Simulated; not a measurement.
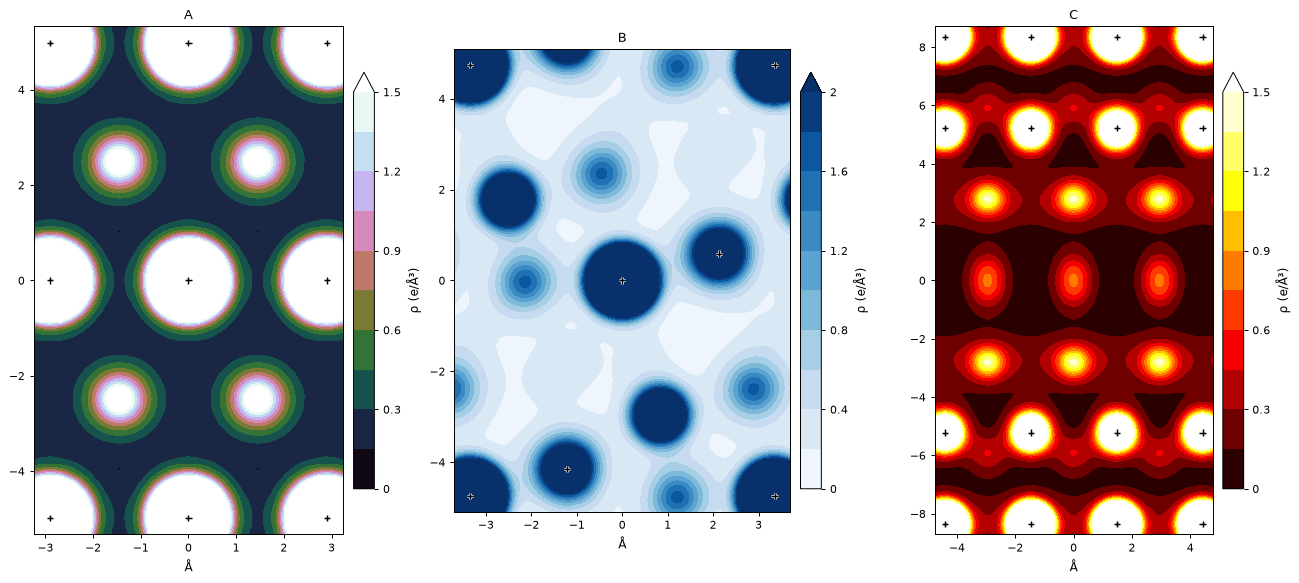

The valence pseudo-density of 3 systems, each on a plane through atoms (crosses mark nuclei in the plane).

Level of theory: DFT, PBE, plane-wave PAW, default files, scalar-relativistic.

System 1: Hf₃N₄, the (101) plane of the conventional cell. Space group I-43d; computed pressure about 3 GPa in this cell.

```
Hf N
1.0
     6.70100    0.00000    0.00000
     0.00000    6.70100    0.00000
     0.00000    0.00000    6.70100
Hf N
12 16
Cartesian
  2.5129 0.0000 1.6752
  5.8634 3.3505 5.0257
  1.6752 2.5129 0.0000
  5.0257 5.8634 3.3505
  0.8376 0.0000 5.0257
  4.1881 3.3505 1.6752
  5.0257 0.8376 0.0000
  1.6752 4.1881 3.3505
  0.0000 1.6752 2.5129
  3.3505 5.0257 5.8634
  0.0000 5.0257 0.8376
  3.3505 1.6752 4.1881
  0.4542 0.4542 0.4542
  3.8047 3.8047 3.8047
  2.1294 4.5716 1.2211
  5.4799 1.2211 4.5716
  6.2468 2.8963 0.4542
  2.8963 6.2468 3.8047
  1.2211 2.1294 4.5716
  4.5716 5.4799 1.2211
  0.4542 6.2468 2.8963
  3.8047 2.8963 6.2468
  2.1294 2.1294 2.1294
  5.4799 5.4799 5.4799
  2.8963 0.4542 6.2468
  6.2468 3.8047 2.8963
  4.5716 1.2211 2.1294
  1.2211 4.5716 5.4799
```

System 2: WN₂, the (010) plane of the conventional cell. Space group R-3m; computed pressure about −29 GPa in this cell.

```yaml
crystal:
  lattice:
    - [2.94668, 0.00000, 0.00000]
    - [-1.47334, 2.55190, 0.00000]
    - [0.00000, 0.00000, 16.72166]
  atoms:
    - { symbol: W, position: [0.00000, 0.00000, 0.00000] }
    - { symbol: W, position: [0.66667, 0.33333, 0.33333] }
    - { symbol: W, position: [0.33333, 0.66667, 0.66667] }
    - { symbol: N, position: [0.00000, 0.00000, 0.18813] }
    - { symbol: N, position: [0.66667, 0.33333, 0.52147] }
    - { symbol: N, position: [0.33333, 0.66667, 0.85480] }
    - { symbol: N, position: [0.66667, 0.33333, 0.14520] }
    - { symbol: N, position: [0.33333, 0.66667, 0.47853] }
    - { symbol: N, position: [0.00000, 0.00000, 0.81187] }
```

System 3: Au, the (010) plane of the conventional cell. Space group P6₃/mmc.

```cif
data_structure
_symmetry_space_group_name_H-M 'P 1'
_symmetry_Int_Tables_number 1
_cell_length_a 2.9000
_cell_length_b 2.9000
_cell_length_c 4.9776
_cell_angle_alpha 90.000
_cell_angle_beta 90.000
_cell_angle_gamma 120.000
_cell_volume 36.25
loop_
_atom_site_label
_atom_site_type_symbol
_atom_site_fract_x
_atom_site_fract_y
_atom_site_fract_z
_atom_site_occupancy
Au1 Au 0.33333 0.66667 0.75000 1
Au2 Au 0.66667 0.33333 0.25000 1
```

Question: Which map belongs to which system?

Answer: Panel A is system 3, Au: the plane holds Au. Au–Au (2.90 Å): ρ is about 0.27 e/Å³ halfway. Panel B is system 1, Hf₃N₄: the plane holds Hf and N. Hf–N (2.21 Å): the density is about 0.61 e/Å³ at the midpoint. Panel C is system 2, WN₂: the plane holds W and N. W–W (2.95 Å): ρ is about 0.33 e/Å³ halfway.

Timing: 3 timed runs behind this (inputs of 2 to 14 atoms) took 13 to 85 s of wall time each, on 1 to 4 threads of Arm Neoverse V1. Launch command of the longest: `dft run input.yaml --threads 1 --pin off --max-ram 3072MiB --backend cpu --events-out ev --progress --plain --runs-dir out`. The hosts were shared, so the times are rough. The program was a development build.
